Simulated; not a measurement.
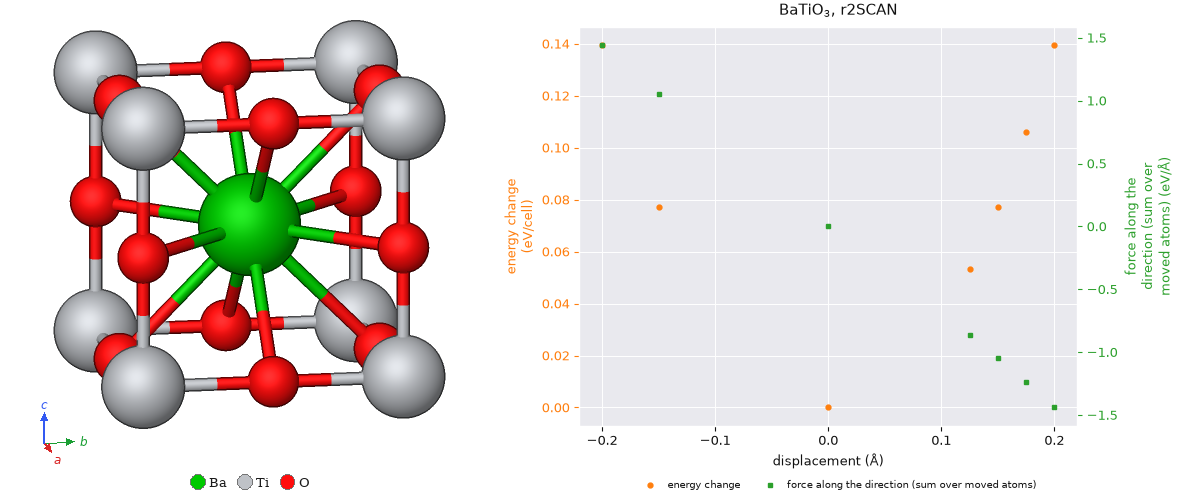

The figure shows the energy change and force along the direction (sum over moved atoms) against displacement for BaTiO₃, space group Pm-3m (No. 221). The cell is drawn beside the plot.

The given structure:
```
CELL_PARAMETERS angstrom
3.99404 0.00000 0.00000
0.00000 3.99404 0.00000
0.00000 0.00000 3.99404
ATOMIC_POSITIONS crystal
Ba 0.50000 0.50000 0.50000
Ti 0.00000 0.00000 0.00000
O 0.50000 0.00000 0.00000
O 0.00000 0.50000 0.00000
O 0.00000 0.00000 0.50000
```

Computed with an electronic-structure code: all atoms of one element of a crystal moved along a line, all else fixed, by plane-wave density functional theory with PAW datasets, free energies less that of the undisturbed cell; scalar-relativistic. Level: r2SCAN, no spin polarisation.

| setting | value |
| --- | --- |
| wave cutoff | 500 eV |
| k mesh | 8×8×8 |
| occupations | Gaussian |
| smearing width | 0.05 eV |
| k shift | (0, 0, 0) (mesh steps) |
| start | relaxed |
| moved element | Ba |
| direction | (0.7071, −0.7071, 0) (Cartesian unit vector) |

The points at displacement −0.15, −0.05, 0.1 and 0.2 follow from computed ones by symmetry.

The points at displacement −0.100 Å, −0.050 Å, 0.050 Å and 0.100 Å are left out of the plot. What values does the calculation give there?

```csv
displacement (Å),energy change (eV/cell),force along the direction (sum over moved atoms) (eV/Å)
-0.100,0.0340,0.69
-0.050,0.0084,0.34
0.050,0.0084,-0.34
0.100,0.0340,-0.69
```

Run times: 7 of the runs behind this (r2SCAN single point; inputs of 5 atoms) took 10 to 65 s of wall time each (median 49 s), on one thread of AMD EPYC (Zen 3). Launch command: `dft run input.yaml --threads 1 --pin off --max-ram 2560MiB --backend cpu --events-out ev --progress --plain --runs-dir out`. The hosts were shared with other jobs. The program was a development build.
